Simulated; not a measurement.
## Run report: W, single-point calculation (part 2 of 2)

Continued. System: W (slab, 16 atoms in the cell). Method: DFT, PBE, dispersion d4, plane waves, PAW, no spin polarisation; cutoff 1290 eV, 4×4×1 k-mesh, Gaussian smearing of 0.1 eV. The structure derives from an entry of the Crystallography Open Database.

Geometry of the input (Å; fractional positions):
```
6.3674  0.0000  0.0000
0.0000  6.3674  0.0000
0.0000  0.0000  20.1426
W  0.2500  0.2500  0.1986
W  0.2500  0.7500  0.1986
W  0.7500  0.2500  0.1986
W  0.7500  0.7500  0.1986
W  0.0000  0.0000  0.2776
W  0.0000  0.5000  0.2776
W  0.5000  0.0000  0.2776
W  0.5000  0.5000  0.2776
W  0.2500  0.2500  0.3599
W  0.2500  0.7500  0.3599
W  0.7500  0.2500  0.3599
W  0.7500  0.7500  0.3599
W  0.0000  0.0000  0.4291
W  0.0000  0.5000  0.4291
W  0.5000  0.0000  0.4291
W  0.5000  0.5000  0.4291
```

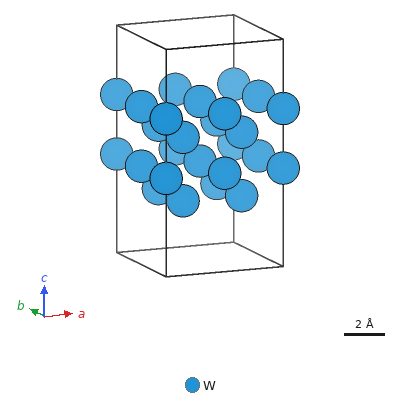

Figure 1. The structure as given in the input (spheres-only view of the cell of the calculation, with the vacuum cut short, seen slightly off an axis). An atom can appear more than once, as a periodic image.

## Output, continued
```
  k-point 0: bands = ["-69.9591", "-69.8963", "-69.8963", "-69.8882", "-69.8757", "-69.8757", "-69.8701", "-69.8680", "-69.8248", "-69.7862", "-69.7862", "-69.7777", "-69.7426", "-69.7426", "-69.7345", "-69.6779", "-34.6760", "-34.6760", "-34.6737", "-34.6737", "-34.6309", "-34.6309", "-34.3873", "-34.3482", "-34.3482", "-34.3295", "-34.3295", "-34.3244", "-34.3244", "-34.2983", "-34.2895", "-34.2895", "-34.1700", "-34.1487", "-34.0932", "-34.0932", "-34.0525", "-33.9970", "-33.9970", "-33.9831", "-33.9728", "-33.9388", "-33.9388", "-33.9209", "-33.9209", "-33.8767", "-33.8767", "-33.8533", "-33.8533", "-33.8180", "-33.8180", "-33.8025", "-33.8025", "-33.7425", "-33.7425", "-33.6727", "-33.6200", "-33.6200", "-33.5330", "-33.5330", "-33.5232", "-33.5232", "-33.5042", "-33.5042", "-4.3140", "-1.9609", "-1.4988", "-1.4988", "-1.3598", "-1.3598", "-1.0266", "-0.9527", "-0.8557", "-0.5543", "-0.1147", "-0.1147", "0.0701", "0.0701", "0.1343", "0.5980", "0.8878", "0.8878", "1.2780", "1.3072", "1.3103", "1.3103", "1.4874", "1.4874", "1.6156", "1.6156", "1.6960", "1.6960", "1.7210", "1.7210", "2.6833", "2.6833", "3.1949", "3.1949", "3.2334", "3.2334", "3.3421", "3.3504", "3.4120", "3.4120", "3.5636", "3.5636", "3.6002", "3.6675", "3.6675", "3.8018", "3.8018", "3.8616", "4.2720", "4.2720", "4.8015", "4.9449", "4.9449", "5.1388", "5.1388", "5.4812", "5.4812", "5.5345", "5.5345", "5.6374", "5.8668", "5.8668", "5.8777", "5.9448", "6.5239", "6.5239", "6.5250", "6.5250", "6.6884", "6.6884", "6.6991"]
  k-point 1: bands = ["-69.9525", "-69.9121", "-69.8951", "-69.8894", "-69.8746", "-69.8692", "-69.8658", "-69.8654", "-69.8252", "-69.8027", "-69.7849", "-69.7790", "-69.7414", "-69.7357", "-69.7251", "-69.6838", "-34.6561", "-34.6482", "-34.6472", "-34.6289", "-34.6012", "-34.5882", "-34.4563", "-34.3939", "-34.3735", "-34.3679", "-34.3654", "-34.3192", "-34.3052", "-34.2988", "-34.2710", "-34.2602", "-34.2074", "-34.1454", "-34.1092", "-34.0908", "-34.0773", "-34.0507", "-34.0211", "-34.0045", "-34.0031", "-33.9728", "-33.9224", "-33.9185", "-33.9180", "-33.8850", "-33.8367", "-33.8270", "-33.8201", "-33.8132", "-33.7849", "-33.7823", "-33.7807", "-33.7533", "-33.7227", "-33.6383", "-33.6319", "-33.5911", "-33.5475", "-33.5403", "-33.5374", "-33.5320", "-33.5189", "-33.5171", "-3.9792", "-2.0117", "-1.7463", "-1.2425", "-1.1617", "-1.0422", "-0.8189", "-0.8114", "-0.6995", "-0.4266", "-0.3297", "0.0394", "0.0965", "0.1072", "0.2191", "0.6904", "0.7958", "0.8570", "1.0626", "1.1706", "1.2677", "1.3673", "1.3804", "1.3948", "1.4669", "1.5659", "1.6889", "1.6991", "1.8468", "2.4327", "2.4540", "2.4652", "2.6451", "2.6752", "3.0005", "3.0930", "3.2851", "3.3511", "3.3587", "3.3675", "3.5065", "3.5733", "3.6118", "3.7661", "3.7920", "3.8790", "3.9735", "4.0256", "4.1263", "4.2969", "4.3293", "4.3317", "4.6339", "4.7596", "4.9131", "5.1203", "5.4283", "5.5092", "5.5514", "5.6412", "5.6939", "5.7781", "5.8474", "5.8961", "5.9290", "5.9484", "6.0824", "6.0841", "6.2005", "6.2662", "6.4562"]
  k-point 2: bands = ["-69.9349", "-69.9349", "-69.8922", "-69.8922", "-69.8719", "-69.8719", "-69.8596", "-69.8596", "-69.8212", "-69.8212", "-69.7820", "-69.7820", "-69.7386", "-69.7386", "-69.7007", "-69.7007", "-34.6250", "-34.6250", "-34.5668", "-34.5668", "-34.5492", "-34.5492", "-34.4746", "-34.4746", "-34.4543", "-34.4543", "-34.3794", "-34.3794", "-34.2935", "-34.2935", "-34.2190", "-34.2190", "-34.2127", "-34.2127", "-34.1043", "-34.1043", "-34.0334", "-34.0334", "-34.0282", "-34.0282", "-34.0062", "-34.0062", "-33.9901", "-33.9901", "-33.9042", "-33.9042", "-33.8199", "-33.8199", "-33.7855", "-33.7855", "-33.7791", "-33.7791", "-33.7189", "-33.7189", "-33.6506", "-33.6506", "-33.6106", "-33.6106", "-33.5676", "-33.5676", "-33.5551", "-33.5551", "-33.5164", "-33.5164", "-3.0811", "-3.0811", "-1.3513", "-1.3513", "-0.5900", "-0.5900", "-0.5120", "-0.5120", "-0.4656", "-0.4656", "-0.1156", "-0.1156", "0.2142", "0.2142", "0.2640", "0.2640", "0.3358", "0.3358", "1.0982", "1.0982", "1.2534", "1.2534", "1.6741", "1.6741", "1.7819", "1.7819", "1.9147", "1.9147", "1.9400", "1.9400", "2.2678", "2.2678", "2.5109", "2.5109", "2.6747", "2.6747", "2.9568", "2.9568", "3.1370", "3.1370", "3.4259", "3.4259", "3.7511", "3.7511", "3.7793", "3.7793", "3.8276", "3.8276", "3.9364", "3.9364", "4.6746", "4.6746", "4.7367", "4.7367", "4.7976", "4.7976", "4.9631", "4.9631", "5.2830", "5.2830", "5.6498", "5.6498", "5.7628", "5.7628", "5.7678", "5.7678", "6.3084", "6.3084", "6.3190", "6.3190", "6.3232"]
  k-point 5: bands = ["-69.9178", "-69.9178", "-69.9178", "-69.9178", "-69.8600", "-69.8600", "-69.8600", "-69.8600", "-69.8081", "-69.8081", "-69.8081", "-69.8081", "-69.7145", "-69.7145", "-69.7145", "-69.7145", "-34.5056", "-34.5056", "-34.5056", "-34.5056", "-34.5039", "-34.5039", "-34.5039", "-34.5039", "-34.4270", "-34.4270", "-34.4270", "-34.4270", "-34.3040", "-34.3040", "-34.3040", "-34.3040", "-34.2219", "-34.2219", "-34.2219", "-34.2219", "-34.0846", "-34.0846", "-34.0846", "-34.0846", "-33.9585", "-33.9585", "-33.9585", "-33.9585", "-33.8157", "-33.8157", "-33.8157", "-33.8157", "-33.7978", "-33.7978", "-33.7978", "-33.7978", "-33.7088", "-33.7088", "-33.7088", "-33.7088", "-33.5788", "-33.5788", "-33.5788", "-33.5788", "-33.5189", "-33.5189", "-33.5189", "-33.5189", "-2.0237", "-2.0237", "-2.0237", "-2.0237", "-0.2029", "-0.2029", "-0.2029", "-0.2029", "0.4745", "0.4745", "0.4745", "0.4745", "0.5347", "0.5347", "0.5347", "0.5347", "0.7131", "0.7131", "0.7131", "0.7131", "1.2797", "1.2797", "1.2797", "1.2797", "1.3236", "1.3236", "1.3236", "1.3236", "1.5835", "1.5835", "1.5835", "1.5835", "2.1152", "2.1152", "2.1152", "2.1152", "2.5074", "2.5074", "2.5074", "2.5074", "3.2272", "3.2272", "3.2272", "3.2272", "3.8376", "3.8376", "3.8376", "3.8376", "3.9456", "3.9456", "3.9456", "3.9456", "4.4035", "4.4035", "4.4035", "4.4035", "5.1007", "5.1007", "5.1007", "5.1007", "5.4985", "5.4985", "5.4985", "5.4985", "6.4424", "6.4424", "6.4424", "6.4424", "6.4691", "6.4691", "6.4691"]
```

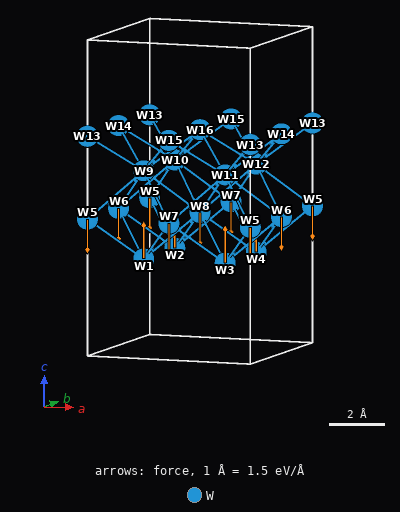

Figure 2. Forces on the atoms as orange arrows (ball-and-stick view of the cell of the calculation, with the vacuum cut short, seen slightly off an axis; atoms are numbered from 1 in the order of the input); the smallest are left out. The largest act on W1, W2, W3, W4 (2.16 eV/Å); W5, W6, W7, W8 (1.99 eV/Å). The geometry is not a stationary point of this energy.

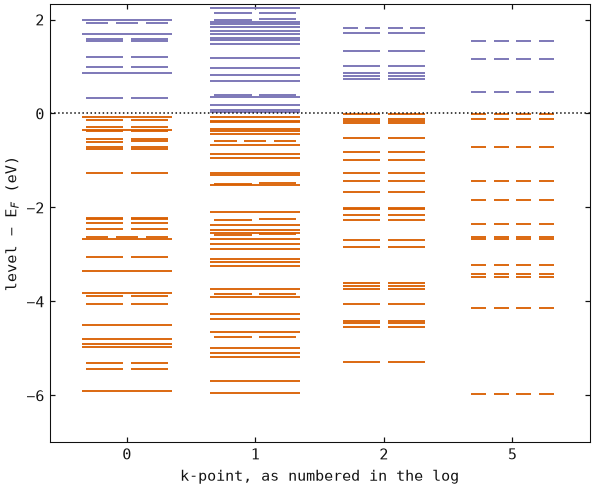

Figure 3. Kohn–Sham levels near the Fermi level (dotted) at the few k-points that the log prints; levels within 0.02 eV of each other stand side by side. The system is metallic on the full mesh.

## Key numbers

```tsv
quantity	value
outcome	converged
electrons treated	224
free energy	−165485.5758 eV
Fermi energy	3.946 eV
gap on the k-point mesh	none (metallic)
largest force (length of the vector)	2.160 eV/Å
hardware	4 threads of Intel Xeon @ 2.50GHz (Skylake/Cascade Lake), 32 GiB of memory available, shared host
wall time	79 s (CPU time 5.1 min)
peak memory	9.2 GiB
```

## Notes

Settings noted for this run: hamiltonian.pseudopotentials set to {"kind": "paw", "source": "jth"}; hamiltonian.dispersion set to d4; basis.ecutwfc removed. Spin–orbit coupling is left out, which matters for W.
